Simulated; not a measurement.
**A series of single points on Ge**

System: Ge (Pmmn, 2 atoms in the cell).
Method: DFT r2SCAN, scalar-relativistic, plane waves, PAW, no spin polarisation.

The 6 runs differ only in the geometry, by a shift of atoms along one path in a fixed cell. The shift s is measured from run 4: Ge1 moves along the Cartesian direction (0.00, 0.00, −1.00), and Ge2 with it in fixed proportion. The structure derives from a Materials Project entry.

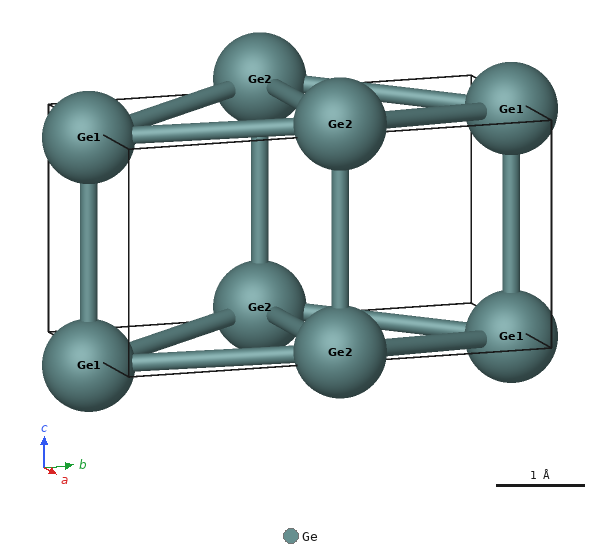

Figure 1. The structure of run 4 (ball-and-stick view of the cell of the calculation, set on other vectors, seen slightly off an axis; atoms are numbered from 1 in the order of the input). An atom can appear more than once, as a periodic image.

### Input of run 4
```yaml
crystal:
  lattice:
    - [0.0, 0.0, -2.6462165267]
    - [2.7735418769, 0.0, 0.0]
    - [0.0, -5.1009774123, 0.0]
  atoms:
    - { symbol: Ge, position: [0.0472372532, 0.5, 0.0] }
    - { symbol: Ge, position: [-0.0472372532, 0.0, 0.5] }
basis:
  ecutwfc: 500
kpoints:
  mp_grid: { grid: [22, 22, 12] }
hamiltonian:
  xc: r2scan
scf:
  occupations: { method: gaussian, width: 0.15 }
output:
  forces: true
  stress: true
  eigenvalues: true
```

Command:
```bash
dft run input.yaml --threads 2 --pin off --max-ram 5120MiB --backend cpu --events-out ev --progress --plain --runs-dir out
```

Lattice vectors (Å) and fractional positions of run 4:
```
   0.000000    0.000000   -2.646217
   2.773542    0.000000    0.000000
   0.000000   -5.100977    0.000000
Ge  0.047237  0.500000  0.000000
Ge -0.047237  0.000000  0.500000
```

Run 2 differs from it as follows:
```diff
-    - { symbol: Ge, position: [0.0472372532, 0.5, 0.0] }
-    - { symbol: Ge, position: [-0.0472372532, 0.0, 0.5] }
+    - { symbol: Ge, position: [-0.0377898025, 0.5, 0.0] }
+    - { symbol: Ge, position: [0.0377898025, 0.0, 0.5] }
```

### Results, with one run withheld

```csv
run,shift s of Ge1 (Å),"free energy per atom, from the lowest run given (meV)",pressure (GPa),force along the path (eV/Å)
1,−0.3250,26.37,0.24,0.561
2,−0.2250,?,?,?
3,−0.0750,0.00,−0.01,−0.141
4,0.0000,9.24,0.07,−0.352
5,0.0250,14.08,0.12,−0.422
6,0.0500,19.79,0.17,−0.492
```

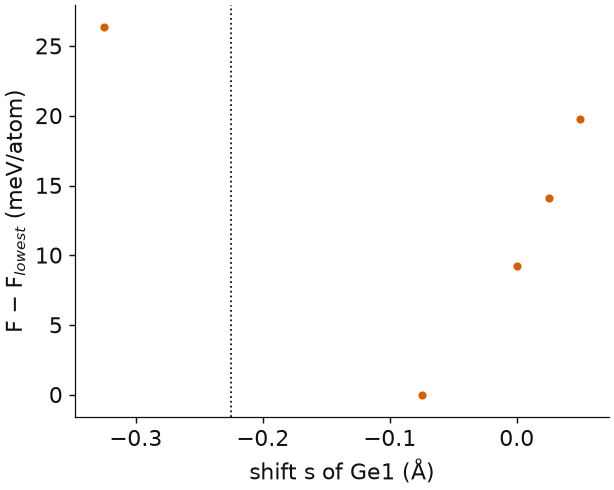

Figure 2. Free energy per atom of the runs given; the dotted line marks run 2.

Estimate the energy of run 2 from the others.

A cubic polynomial in the coordinate, fitted to the 5 runs given, misses them by under 0.01 meV per atom. With x = s + 0.0650, it reads F = 0.77536 + 84.586 x + 702.82 x² − 4.3535 x³ (meV per atom). At run 2 it gives 5.25 meV per atom, and the run itself gives 5.28. The slope of the fit gives a force −dF/ds of 0.281 eV/Å along the path (summed over the atoms that move), and the printed forces give 0.282 eV/Å. The fit has its minimum at s = −0.1251 Å.

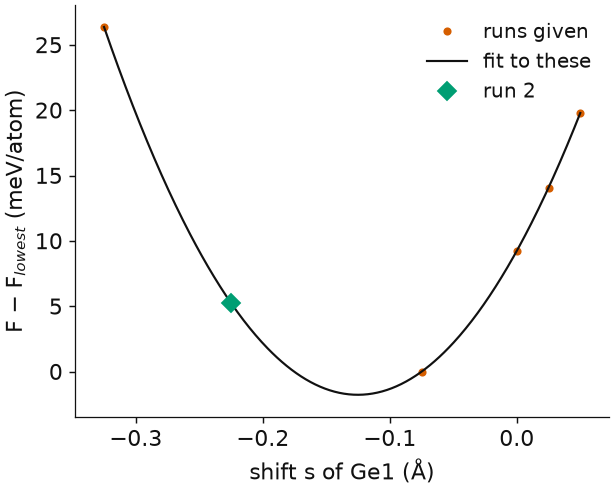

Figure 3. The fit and the withheld run.

### Output, shortened to warnings, some set-up lines, iterations and results (run 2)
```
Basis set: ecut = 500 eV, 941 PW (Γ), exchange–correlation on 80×96×160 points (64 copies of the dense FFT grid, shifted against one another)
Symmetry: 8 space group operations
k-points: 1008 of 5808
Initial density: superposition of atomic densities (neutral atoms: chi_scale 0, normalization atom), corrected by the library's trained network
[...]
SCF iter   1: F=—  HF=-8604.997957 eV  |F-HF|=—  |Δ(HF+E_count)|=         —  Δρ=6.63e-3  dr2=5.51e-3  dr2_τ=1.47e-3  ethr=1.77e-3  ⟨swp⟩=5.0  Hψ=74368  notcnv=0
SCF iter   2: F=—  HF=-8605.022874 eV  |F-HF|=—  |Δ(HF+E_count)|=   2.49e-2  Δρ=2.36e-3  dr2=1.04e-3  dr2_τ=2.23e-5  ethr=1.97e-5  ⟨swp⟩=2.0  Hψ=43944  notcnv=0  defer=152
SCF iter   3: F=—  HF=-8605.023306 eV  |F-HF|=—  |Δ(HF+E_count)|=   4.32e-4  Δρ=1.55e-3  dr2=5.27e-4  dr2_τ=5.84e-6  ethr=3.72e-6  ⟨swp⟩=1.0  Hψ=17973  notcnv=0  defer=152
SCF iter   4: F=—  HF=-8605.023526 eV  |F-HF|=—  |Δ(HF+E_count)|=   2.20e-4  Δρ=2.90e-4  dr2=3.43e-5  dr2_τ=3.03e-7  ethr=1.88e-6  ⟨swp⟩=2.0  Hψ=21447  notcnv=0  defer=152
SCF iter   5: F=—  HF=-8605.023541 eV  |F-HF|=—  |Δ(HF+E_count)|=   1.49e-5  Δρ=6.23e-5  dr2=1.74e-6  dr2_τ=8.29e-9  ethr=1.23e-7  ⟨swp⟩=2.0  Hψ=21703  notcnv=0  defer=152
SCF iter   6: F=-8605.023541 eV  HF=-8605.023541 eV  |F-HF|=2.39e-9  |Δ(HF+E_count)|=   6.07e-7  Δρ=8.34e-6  dr2=2.80e-8  dr2_τ=1.83e-10  ethr=3.57e-10  ⟨swp⟩=3.7  Hψ=68967  …
SCF 1 converged in 6 iterations: F = -8605.023541 eV  dr2 = 2.80e-8
SCF converged after 6 iterations
Free energy (F): -8605.023541 eV
Harris-Foulkes:  -8605.023541 eV  (|F-HF|=2.39e-9)
Internal energy: -8605.015814 eV  (E = F + TS)
E sigma→0 (E₀):  -8605.019678 eV
Entropy (-TS):   -0.007727 eV (-3.864 meV/atom)
Fermi energy:    10.991930 eV
--- Per-component energies (eV) ---
  E_band       = -244.464576
  E_kinetic    = 220.780754
  E_local      = -4303.493029  (includes V_loc(G=0)·N_el)
  E_nonlocal   = 835.315861
  E_hartree    = 1886.577597
  E_xc         = -138.186109
  E_vxc        = -136.108590  (∫ρ·V_xc dr)
  E_paw        = -4063.293899  (= ΣΔE_a)
  E_vpaw       = -641.937220  (= ΣTr[D̂ρ^β])
  E_aug_tail   = 0.000033  (compensation charges beyond the density's cutoff)
  E_vtau       = 7.828153  (kinetic-family band-sum trace: ∫τ·v_τ [+ j·A + Jᵃ·Aᵃ] dr)
  E_ewald      = -3040.545490
  E_core_change = -2.171532  (= ΣΔE_core)
  E_smearing   = -0.007727  (= −TS)
  E_closure    = 0.000000  (closes the sum)
  Σ components = -8605.023541   (vs F -8605.023541, Δ=0.00e0)
--- Forces (eV/Å), atoms counted from 1 ---
  atom   1  Ge     0.00000000     0.00000000    -0.14078603
  atom   2  Ge     0.00000000     0.00000000     0.14078603
  max |Σ_I F_I| component: 0.00e0 eV/Å
--- Stress (GPa, compression-positive) ---
        0.991180       0.000000       0.000000
        0.000000      -1.216533       0.000000
        0.000000       0.000000       0.328985
  P = ⅓ Tr σ = 0.0345 GPa (0.345 kbar)
```

Cost: 6 timed runs behind this (r2SCAN single point; inputs of 2 atoms) took 38 to 39 s of wall time each (median 38 s), on 2 threads of Arm Neoverse V1. The hosts were shared, so the times are rough. The program was a development build.
